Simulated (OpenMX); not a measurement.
**WSi2: 7 runs along one coordinate**

System: WSi2 (I4/mmm, 3 atoms in the cell).
Method: Kohn-Sham DFT of a periodic cell, PBE, OpenMX 2013 PBE set, no spin polarisation (OpenMX 3.8.5).

The 7 runs differ only in the geometry, by an even scaling of the cell at fixed fractional positions. The structure derives from an entry of the Crystallography Open Database.

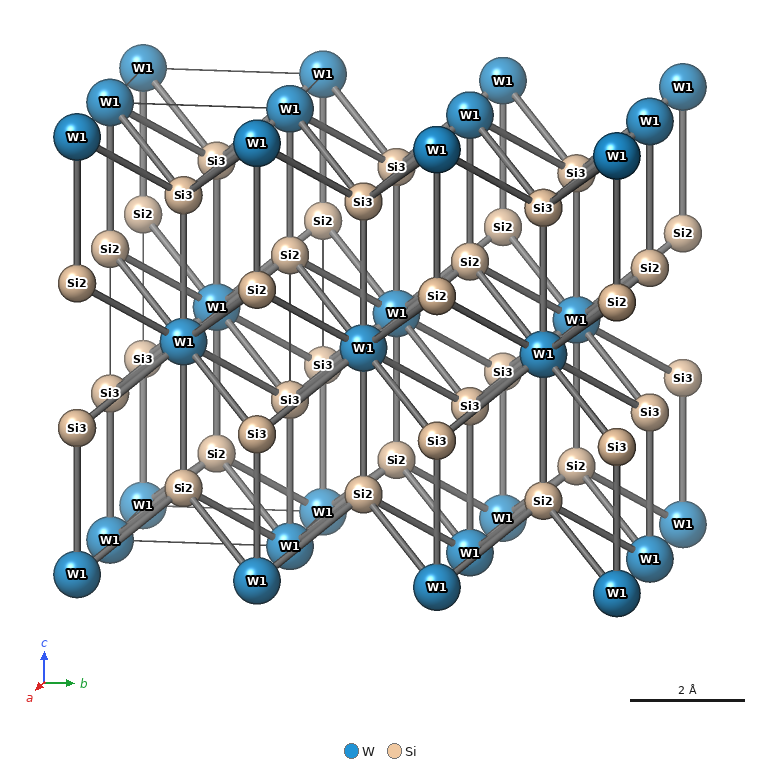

Figure 1. The structure of run 4 (ball-and-stick view of the cell 2 times as large as that of the calculation, set on its symmetry axes, repeated 2 × 3 × 1, seen slightly off an axis; atoms are numbered from 1 in the order of the input). An atom can appear more than once, as a periodic image.

### Input of run 4
```
System.CurrrentDirectory             ./
System.Name                          Si2W
DATA.PATH                            ./DFT_DATA13
level.of.stdout                      1
level.of.fileout                     1
Species.Number                       2
<Definition.of.Atomic.Species
  W   W7.0-s3p2d2            W_PBE13
  Si  Si7.0-s2p1d1           Si_PBE13
Definition.of.Atomic.Species>

Atoms.Number                         3
Atoms.SpeciesAndCoordinates.Unit     FRAC
<Atoms.SpeciesAndCoordinates
    1  W     0.0000000000    0.0000000000    0.0000000000   6.000  6.000
    2  Si    0.6653000000    0.6653000000    0.0000000000   2.000  2.000
    3  Si    0.3347000000    0.3347000000    0.0000000000   2.000  2.000
Atoms.SpeciesAndCoordinates>

Atoms.UnitVectors.Unit               Ang
<Atoms.UnitVectors
    -1.6069000000    1.6069000000    3.9149500000
     1.6069000000   -1.6069000000    3.9149500000
     1.6069000000    1.6069000000   -3.9149500000
Atoms.UnitVectors>

scf.XcType                           GGA-PBE
scf.SpinPolarization                 off
scf.ElectronicTemperature            580.226
scf.energycutoff                     400.0
scf.maxIter                          100
scf.EigenvalueSolver                 band
scf.Kgrid                            13 13 13
scf.Mixing.Type                      rmm-diisk
scf.Init.Mixing.Weight               0.05
scf.Min.Mixing.Weight                0.001
scf.Max.Mixing.Weight                0.3
scf.Mixing.History                   25
scf.Mixing.StartPulay                8
scf.criterion                        1.0e-8
scf.stress.tensor                    on
MD.Type                              nomd
Band.dispersion                      on
Band.Nkpath                          11
<Band.kpath
   10   0.000000  0.000000  0.000000    0.000000  0.000000  0.500000  G X
    4   0.000000  0.000000  0.500000   -0.084236  0.084236  0.500000  X Y
    6  -0.084236  0.084236  0.500000   -0.292118  0.292118  0.292118  Y S
    8  -0.292118  0.292118  0.292118    0.000000  0.000000  0.000000  S G
    6   0.000000  0.000000  0.000000    0.500000  0.500000 -0.500000  G Z
    6   0.500000  0.500000 -0.500000    0.292118  0.707882 -0.292118  Z S1
    4   0.292118  0.707882 -0.292118    0.000000  0.500000  0.000000  S1 N
    7   0.000000  0.500000  0.000000    0.250000  0.250000  0.250000  N P
    4   0.250000  0.250000  0.250000    0.500000  0.500000 -0.084236  P Y1
    8   0.500000  0.500000 -0.084236    0.500000  0.500000 -0.500000  Y1 Z
    4   0.000000  0.000000  0.500000    0.250000  0.250000  0.250000  X P
Band.kpath>
```

Command:
```bash
openmx Si2W.dat -nt 1 > Si2W.std
```

Lattice vectors (Å) and fractional positions of run 4:
```
  -1.606900    1.606900    3.914950
   1.606900   -1.606900    3.914950
   1.606900    1.606900   -3.914950
W   0.000000  0.000000  0.000000
Si  0.665300  0.665300 -0.000000
Si  0.334700  0.334700  0.000000
```

Run 5 has the same physical settings and fractional positions; its lattice vectors (Å) are:
```
  -1.617542    1.617542    3.940878
   1.617542   -1.617542    3.940878
   1.617542    1.617542   -3.940878
```

### Results, with one run withheld

```tsv
run	volume per atom (Å³)	free energy per atom, from the lowest run given (meV)
1	12.670	90.54
2	12.939	54.00
3	13.209	27.63
4	13.479	10.43
5	13.748	?
6	14.018	0.00
7	14.287	5.15
```

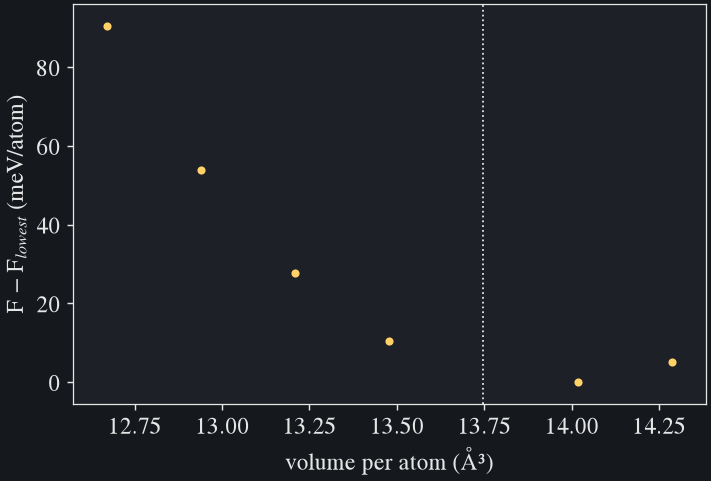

Figure 2. Free energy per atom of the runs given; the dotted line marks run 5.

Fit the runs given and predict run 5.

A cubic polynomial in V^(−2/3) (the Birch–Murnaghan form), fitted to the 6 runs given, misses them by at most 0.02 meV per atom. With x = V^(−2/3) − 0.17713 Å⁻², it reads F = 13.769 + 6276.5 x + 7.0616e+05 x² + 1.0248e+06 x³ (meV per atom). At run 5 it gives 1.53 meV per atom, and the run itself gives 1.53. The fit has its minimum at 13.941 Å³ per atom, where V d²F/dV² gives 211 GPa. Cell shape and fractional positions are held, so this is the stiffness under even scaling; the relaxed bulk modulus wasn't computed.

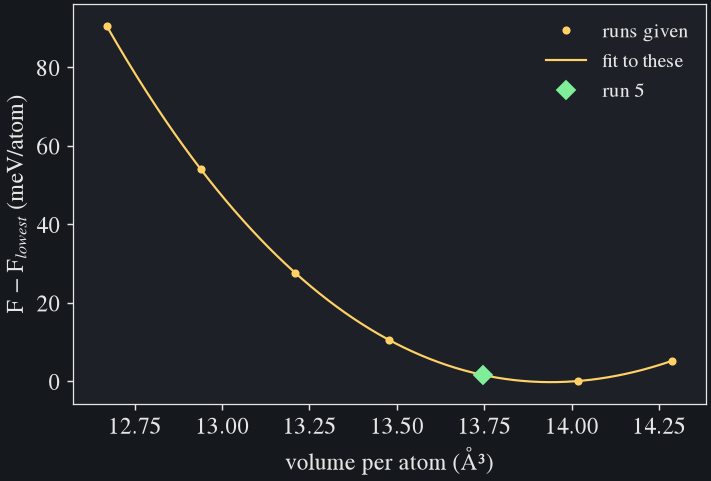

Figure 3. The fit and the withheld run.

### Some lines of the output (run 5)
```
[...]
  Cell_Volume =    278.330366667795 (Bohr^3)
        Total energy (Hartree) at MD = 1
   kloop=0
   kloop=1
   kloop=1098
```

Notes: Spin–orbit coupling is left out, which matters for W. With a small basis of atomic orbitals these values can differ much from converged plane-wave results.

Wall-clock times with 3 atoms in the input: PBE single point (6 runs), 3.4 to 3.8 min each; PBE band structure, 4.1 min. They ran on one thread of Intel Xeon Platinum 8488C (Sapphire Rapids). Each time covers all that its run computed. The hosts were shared with other jobs.
